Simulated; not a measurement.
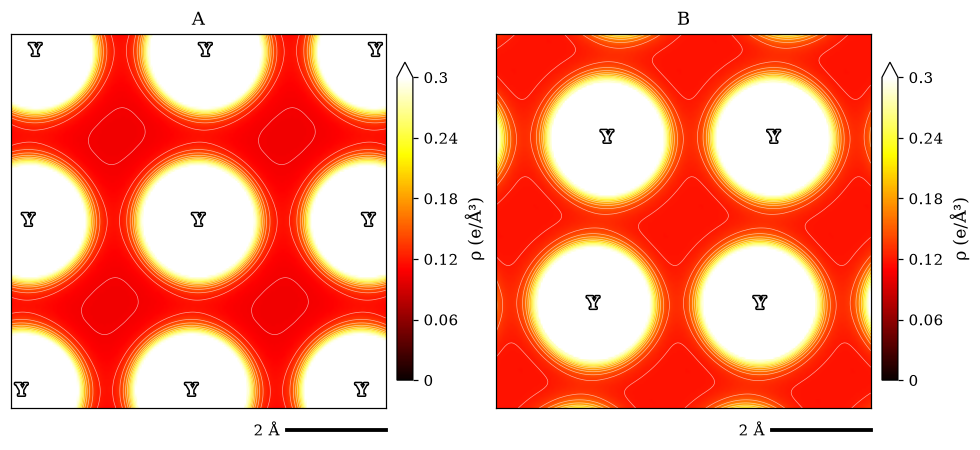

Y. The valence pseudo-density of two cells that differ in size and shape, on the (101) plane of each (indices in the axes of the calculation cell), at one length scale and on one colour scale; one has 26.0 and the other 28.3 Å³ an atom.

Space group I4/mmm; computed without spin polarisation.

The calculation used an electronic-structure code, DFT PBEsol, scalar-relativistic, plane waves, PAW.

The density is the valence pseudo-density of a PAW calculation; it isn't the true density close to the nuclei.

The larger cell:

```cif
data_structure
_symmetry_space_group_name_H-M 'P 1'
_symmetry_Int_Tables_number 1
_cell_length_a 3.4448
_cell_length_b 3.4448
_cell_length_c 3.3737
_cell_angle_alpha 60.680
_cell_angle_beta 60.680
_cell_angle_gamma 58.641
_cell_volume 28.28
loop_
_atom_site_label
_atom_site_type_symbol
_atom_site_fract_x
_atom_site_fract_y
_atom_site_fract_z
_atom_site_occupancy
Y1 Y 0.00000 0.00000 0.00000 1
```

The smaller cell: a = 3.377 Å, b = 3.377 Å, c = 3.233 Å, α = 61.40°, β = 61.40°, γ = 57.21°.

Which panel shows the smaller cell, and what does the compression change?

Answer. Panel B is the smaller cell, by 8 % in volume. From the larger cell to the smaller, one Y–Y contact goes from 3.44 to 3.38 Å, and the density at its midpoint from 0.12 to 0.13 e/Å³; the pressure goes from 4.1 to 9 GPa.

Run times: of two timed runs behind this (PBEsol single point), the shorter needed 6.7 s of wall time and the longer 7 s, on one thread of Arm Neoverse V1. Launch command: `dft run input.yaml --threads 1 --pin off --max-ram 2560MiB --backend cpu --events-out ev --progress --plain --runs-dir out`. The hosts were shared, and the program was a development build.
